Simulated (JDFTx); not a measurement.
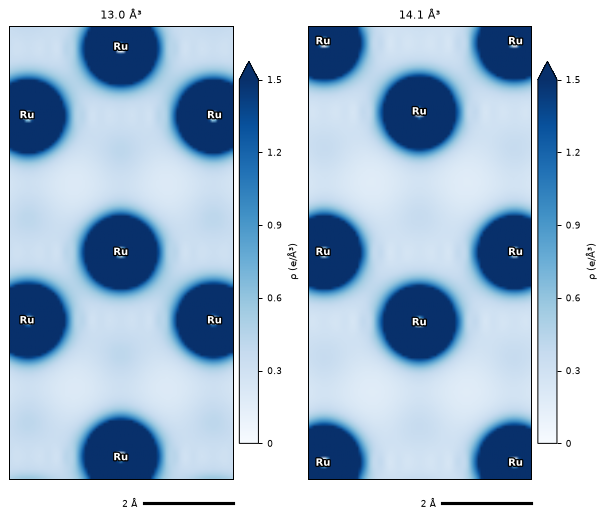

Ru. The valence electron density of cells scaled evenly to different volumes (given per atom above each panel), on the (110) plane of each (indices in the axes of the cell below), at one length scale and on one colour scale.

Computed with Kohn-Sham DFT of a periodic cell, LDA, PseudoDojo-SR-LDA-0.4.1-standard (JDFTx 1.7.0 (patched build)).

The largest cell:

```xyz
2
Lattice="2.7414 0.0000 0.0000 -1.3707 2.3741 0.0000 0.0000 0.0000 4.3382" Properties=species:S:1:pos:R:3 pbc="T T T"
Ru    1.3707    0.7914    3.2537
Ru    0.0000    1.5828    1.0846
```

| volume (Å³/atom) | Ru–Ru contact in the plane (Å) | ρ at its midpoint (e/Å³) | pressure (GPa) | 
| --- | --- | --- | --- |
| 13.03 | 2.615 | 0.460 | 2.4 | 
| 13.57 | 2.650 | ? | ? | 
| 14.12 | 2.685 | 0.406 | −22.6 | 

> What values belong in the row with question marks?

Over the known rows ln ρ falls by 1.78 per Å of Ru–Ru distance (the line through the two), which gives 0.432 e/Å³ at 2.650 Å; the calculation gives 0.432 e/Å³. For the pressure, a straight line in volume between the neighbouring rows gives −10.0 GPa; the calculation gives −11.6, lower because pressure rises ever faster on compression.

Run times: 3 timed runs behind this (LDA equation of state; inputs of 2 atoms) took 45 to 48 s of wall time each, on one thread of AMD EPYC 9R45 (Zen 5). Launch command: `jdftx -c 1 -i Ru.in -o Ru.out`. The hosts were shared, so the times are rough.
